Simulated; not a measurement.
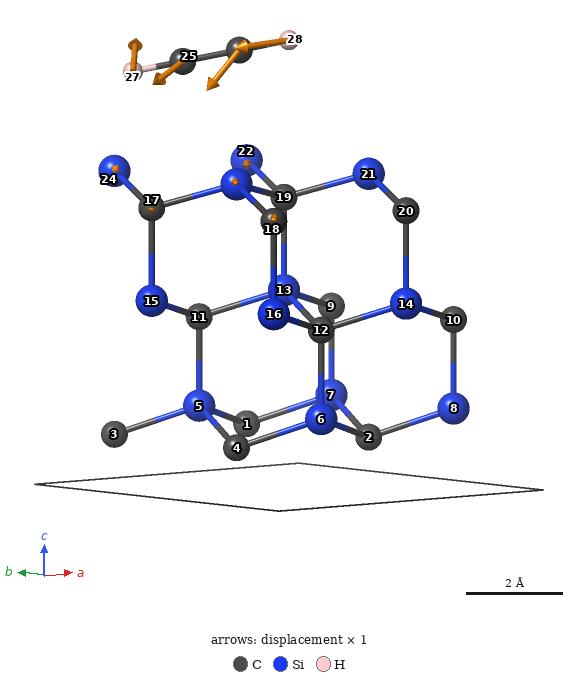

This is a constrained relaxation of a slab of composition Si₆HC₇ (cut from the F-43m phase). The starting structure is drawn; orange arrows show the displacements, at their true length.

A ball-and-stick model of the cell of the calculation, outlined in the plane, without the vacuum (origin shifted), seen from a free direction.

Case: 1 C2H2 a cell, tilted, over a bridge C-Si site. The slab is the (1 1 1) face of SiC with C2H2 on it. 12 atoms are held fixed.

All numbers below come from an electronic-structure code, DFT PBE+D3(BJ), scalar-relativistic, plane waves, PAW. Set-up: plane-wave cutoff 420 eV; k-point mesh 3 × 3 × 1; occupations gaussian; smearing width 0.05 eV; no spin polarisation; dipole correction; atoms relaxed in a fixed cell; force threshold 0.04 eV/Å; at most 100 steps.

Q: What did the optimiser do to the structure, and how much energy did it gain?

A: After 20 geometry steps the energy has fallen by 4.161 eV per cell of the calculation. Largest force component left free by the constraints: 0.78 eV/Å at the start, 0.013 eV/Å at the end. The largest move is that of an H atom, 1.27 Å within the plane. Largest moves by element: H 1.27 Å, C 1.12 Å, Si 0.20 Å. The cell stays as it was. Near-neighbour distances that change, for instance: C–Si 2.936 → 1.909 Å, C–Si 2.852 → 1.909 Å, C–C 1.205 → 1.361 Å, C–Si 1.967 → 2.097 Å. New near contacts form: C–Si (2.85 → 1.91 Å), C–Si (2.94 → 1.91 Å). Among the angles between lasting bonds that change: C–C–H 180.0° → 120.2°, Si–C–Si 106.3° → 93.3°, Si–C–Si 112.5° → 101.5°.

Limits of the set-up: the periodic images lie only 6.1 Å apart, so the values are limited by the cell's size.

The PBE+D3(BJ) relaxation behind this (28 atoms in its input) needed 11 min on 2 threads of Arm Neoverse V1, with a peak memory of 1.2 GiB. Launch command: `dft run input.yaml --threads 2 --pin off --max-ram 5120MiB --backend cpu --events-out ev --progress --plain --runs-dir out`. The host was shared, and the program was a development build.
